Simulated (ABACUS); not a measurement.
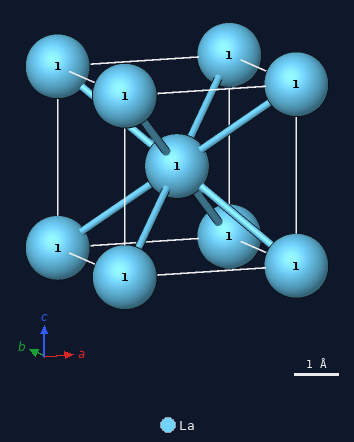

*The starting structure (ball-and-stick view of the cell 2 times as large as that of the calculation, set on its symmetry axes, seen slightly off an axis; atoms are numbered from 1 in the order of the input).*

Run report: La, geometry relaxation (part 1 of 2)

La (Im-3m, 1 atom in the cell), computed with Kohn-Sham DFT of a periodic cell, PBE, PseudoDojo NC SR 0.4.1 PBE standard, no spin polarisation (ABACUS 3.10.1).

The structure derives from a Materials Project entry.

Log:
```
ABACUS v3.10.1

               Atomic-orbital Based Ab-initio Computation at UStc

 ------------------------------------------------------------------------------------

 READING GENERAL INFORMATION
                           global_out_dir = OUT.La/
                           global_in_card = INPUT
                               pseudo_dir = ./
                              orbital_dir =
                                    DSIZE = 4
                                    GSIZE = 1

 READING UNITCELL INFORMATION
                                    ntype = 1
                  lattice constant (Bohr) = 1.88973
              lattice constant (Angstrom) = 1

 READING ATOM TYPE 1
                               atom label = La
                      L=0, number of zeta = 1
                      L=1, number of zeta = 1
                      L=2, number of zeta = 1
             number of atom for this type = 1

                        TOTAL ATOM NUMBER = 1
DIRECT COORDINATES
    atom                   x                   y                   z     mag                  vx                  vy                  vz
taud_La1            0.0000000000        0.0000000000        0.0000000000  0.0000        0.0000000000        0.0000000000        0.0000000000

                          Volume (Bohr^3) = 258.593
                             Volume (A^3) = 38.3195

 Lattice vectors: (Cartesian coordinate: in unit of a_0)
             -2.12383            +2.12383            +2.12383
             +2.12383            -2.12383            +2.12383
             +2.12383            +2.12383            -2.12383
 Reciprocal vectors: (Cartesian coordinate: in unit of 2 pi/a_0)
                   +0           +0.235424           +0.235424
            +0.235424                  +0           +0.235424
            +0.235424           +0.235424                  +0
 The esolver type has been set to : ksdft_pw

                PAO radial cut off (Bohr) = 10

 Read in pseudopotential file is La.upf
                     pseudopotential type = NC
          exchange-correlation functional = PBE
                 nonlocal core correction = 1
                        valence electrons = 11
                                     lmax = 3
                           number of zeta = 4
                     number of projectors = 8
                           L of projector = 0
                           L of projector = 0
                           L of projector = 1
                           L of projector = 1
                           L of projector = 2
                           L of projector = 2
                           L of projector = 3
                           L of projector = 3
     initial pseudo atomic orbital number = 10

 SETUP THE ELECTRONS NUMBER
            electron number of element La = 11
      total electron number of element La = 11
            AUTOSET number of electrons:  = 11
                           occupied bands = 6
                                   NBANDS = 10
                                   NLOCAL = 9

%%%%%%%%%%%%%%%%%%%%%%%%%%%%%%%%%%%%%%%%%%%%%%%%%%%%%%%%%%%%%%%%%%%%%%%%%%%%%%%%%%%%%%%%%%%%%%%%%%%%%%%%%%
 Warning: the number of valence electrons in pseudopotential > 3 for La: [Xe] 5d1 6s2
 Pseudopotentials with additional electrons can yield (more) accurate outcomes, but may be less efficient.
 If you're confident that your chosen pseudopotential is appropriate, you can safely ignore this warning.
%%%%%%%%%%%%%%%%%%%%%%%%%%%%%%%%%%%%%%%%%%%%%%%%%%%%%%%%%%%%%%%%%%%%%%%%%%%%%%%%%%%%%%%%%%%%%%%%%%%%%%%%%%

 SETUP THE PLANE WAVE BASIS
 energy cutoff for charge/potential (unit:Ry) = 444
            fft grid for charge/potential = [ 48, 48, 48 ]
                        fft grid division = [ 1, 1, 1 ]
        big fft grid for charge/potential = [ 48, 48, 48 ]
                                     nbxx = 110592
                                     nrxx = 110592

 SETUP PLANE WAVES FOR CHARGE/POTENTIAL
                    number of plane waves = 40827
                         number of sticks = 1605

 PARALLEL PW FOR CHARGE/POTENTIAL
     PROC   COLUMNS(POT)             PW
        1           1605          40827
 --------------- sum -------------------
        1           1605          40827
                            number of |g| = 335
                                  max |g| = 40.1272
                                  min |g| = 0

----------- Double Check Mixing Parameters Begin ------------
mixing_type: broyden
mixing_beta: 0.7
mixing_gg0: 1
mixing_gg0_min: 0.1
mixing_ndim: 8
----------- Double Check Mixing Parameters End ------------

 LATTICE VECTORS: (CARTESIAN COORDINATE: IN UNIT OF A0)
             -2.12383            +2.12383            +2.12383
             +2.12383            -2.12383            +2.12383
             +2.12383            +2.12383            -2.12383
                       right hand lattice = 1
                                   NORM_A = 3.67858
                                   NORM_B = 3.67858
                                   NORM_C = 3.67858
                           ALPHA (DEGREE) = 109.471
                           BETA  (DEGREE) = 109.471
                           GAMMA (DEGREE) = 109.471

 The lattice vectors have been changed (STRU_SIMPLE.cif)

(for optimal symmetric configuration:)
                             BRAVAIS TYPE = 2
                     BRAVAIS LATTICE NAME = 02. Cubic I (body-centered)
                                    ibrav = 2
                                    IBRAV = 2
                                  BRAVAIS = BODY CENTERED CUBIC
                       LATTICE CONSTANT A = 4.24766
Original cell was already a primitive cell.
                        ROTATION MATRICES = 48
              PURE POINT GROUP OPERATIONS = 48
                   SPACE GROUP OPERATIONS = 48
                              POINT GROUP = O_h
               POINT GROUP IN SPACE GROUP = O_h

 SETUP K-POINTS
                                    nspin = 1
                   Input type of k points = Monkhorst-Pack(Gamma)
                                   nkstot = 343
                       right hand lattice = 1
(for reciprocal lattice: )
                             BRAVAIS TYPE = 3
                     BRAVAIS LATTICE NAME = 03. Cubic F (face-centered)
                                    ibrav = 3
                       right hand lattice = 1
(for k-lattice: )
                             BRAVAIS TYPE = 3
                     BRAVAIS LATTICE NAME = 03. Cubic F (face-centered)
                                    ibrav = 3
                       right hand lattice = 1
                        ROTATION MATRICES = 48
                               nkstot_ibz = 20
K-POINTS REDUCTION ACCORDING TO SYMMETRY
     IBZ    DIRECT_X    DIRECT_Y    DIRECT_Z  WEIGHT  ibz2bz
       1  0.00000000  0.00000000  0.00000000  0.0029       0
       2 -0.14285714  0.14285714  0.00000000  0.0350       1
       3 -0.28571429  0.28571429  0.00000000  0.0350       2
       4 -0.42857143  0.42857143  0.00000000  0.0350       3
       5 -0.14285714 -0.14285714  0.28571429  0.0700       8
       6 -0.14285714 -0.28571429  0.42857143  0.1399       9
       7  0.42857143  0.42857143  0.14285714  0.0700      10
       8  0.42857143  0.28571429  0.28571429  0.0700      16
       9 -0.14285714 -0.14285714  0.42857143  0.0233      57
      10  0.42857143  0.28571429  0.14285714  0.0700      58
      11 -0.14285714  0.14285714  0.14285714  0.0175      62
      12  0.28571429  0.28571429  0.28571429  0.0233      65
      13  0.28571429  0.14285714 -0.28571429  0.0700      68
      14 -0.42857143  0.42857143  0.14285714  0.0700      74
      15 -0.42857143  0.28571429  0.28571429  0.0700      75
      16  0.42857143  0.28571429  0.42857143  0.0700      81
      17  0.28571429  0.28571429 -0.28571429  0.0175     117
      18 -0.42857143  0.42857143  0.28571429  0.0700     123
      19  0.42857143  0.42857143  0.42857143  0.0233     130
      20 -0.42857143  0.42857143  0.42857143  0.0175     172

                               nkstot now = 20
[... K-POINTS DIRECT COORDINATES: 20 rows ...]

           k-point number in this process = 5
       minimum distributed K point number = 5
[... stars of the k points ...]

[... K-POINTS CARTESIAN COORDINATES: 5 rows ...]

[... K-POINTS DIRECT COORDINATES: 5 rows ...]

 SETUP PLANE WAVES FOR WAVE FUNCTIONS
     energy cutoff for wavefunc (unit:Ry) = 111
              fft grid for wave functions = [ 48, 48, 48 ]
                    number of plane waves = 5775
                         number of sticks = 437

 PARALLEL PW FOR WAVE FUNCTIONS
     PROC   COLUMNS(POT)             PW
        1            437           5775
 --------------- sum -------------------
        1            437           5775

 SETUP NONLOCAL PSEUDOPOTENTIALS IN PLANE WAVE BASIS
 La non-local projectors:
 projector 1 L=0
 projector 2 L=0
 projector 3 L=1
 projector 4 L=1
 projector 5 L=2
 projector 6 L=2
 projector 7 L=3
 projector 8 L=3
      TOTAL NUMBER OF NONLOCAL PROJECTORS = 32

 Init Non-Local PseudoPotential table :
 Init Non-Local-Pseudopotential done.

                                     npwx = 5122

 Make real space PAO into reciprocal space.
       max mesh points in Pseudopotential = 1001
     dq(describe PAO in reciprocal space) = 0.01
                                    max q = 2115

 number of pseudo atomic orbitals for La is 4
WARNING: norm of atomic wavefunction # 3 of atomic type La is 0.999607, renormalized
WARNING: norm of atomic wavefunction # 4 of atomic type La is 0.997969, renormalized

 -------------------------------------------
 STEP OF RELAXATION : 1
 -------------------------------------------
                                 init_chg = atomic

 PW ALGORITHM --------------- ION=   1  ELEC=   1--------------------------------
 Notice: Threshold on eigenvalues was too large.
 hsover_error=0.11 > DRHO=0.00199363
 Origin diag ethr = 0.01
 New diag ethr = 1.81239e-05

 Density error is 0.00110745969418
                          Error Threshold = 1.81238915152e-05
----------------------------------------------------------
     Energy           Rydberg                 eV
----------------------------------------------------------
 E_KohnSham     -70.2044356233       -955.1803493504
 E_Harris       -70.3127599908       -956.6541779816
 E_Fermi        0.7979417545         10.8565545339
----------------------------------------------------------

 PW ALGORITHM --------------- ION=   1  ELEC=   2--------------------------------

 Density error is 3.65561302913e-05
                          Error Threshold = 1.00678154017e-05
----------------------------------------------------------
     Energy           Rydberg                 eV
----------------------------------------------------------
 E_KohnSham     -70.2046882868       -955.1837870145
 E_Harris       -70.2017694509       -955.1440742145
 E_Fermi        0.7953237904         10.8209353050
----------------------------------------------------------

 PW ALGORITHM --------------- ION=   1  ELEC=   3--------------------------------

 Density error is 8.56154348766e-06
                          Error Threshold = 3.32328457193e-07
----------------------------------------------------------
     Energy           Rydberg                 eV
----------------------------------------------------------
 E_KohnSham     -70.2047281946       -955.1843299881
 E_Harris       -70.2014629198       -955.1399036449
 E_Fermi        0.7955034349         10.8233794927
----------------------------------------------------------

 PW ALGORITHM --------------- ION=   1  ELEC=   4--------------------------------

 Density error is 1.7740775076e-06
                          Error Threshold = 7.78322135242e-08
----------------------------------------------------------
     Energy           Rydberg                 eV
----------------------------------------------------------
 E_KohnSham     -70.2047293912       -955.1843462686
 E_Harris       -70.2088883237       -955.2409314481
 E_Fermi        0.7957634425         10.8269170774
----------------------------------------------------------

 PW ALGORITHM --------------- ION=   1  ELEC=   5--------------------------------

 Density error is 5.10909679224e-08
                          Error Threshold = 1.61279773418e-08
----------------------------------------------------------
     Energy           Rydberg                 eV
----------------------------------------------------------
 E_KohnSham     -70.2047296591       -955.1843499129
 E_Harris       -70.2053246181       -955.1924447458
 E_Fermi        0.7956677184         10.8256146852
----------------------------------------------------------

 PW ALGORITHM --------------- ION=   1  ELEC=   6--------------------------------

 Density error is 1.59523021593e-10
                          Error Threshold = 4.6446334475e-10
```

The command was `OMP_NUM_THREADS=1 mpirun -np 4 abacus > log`.
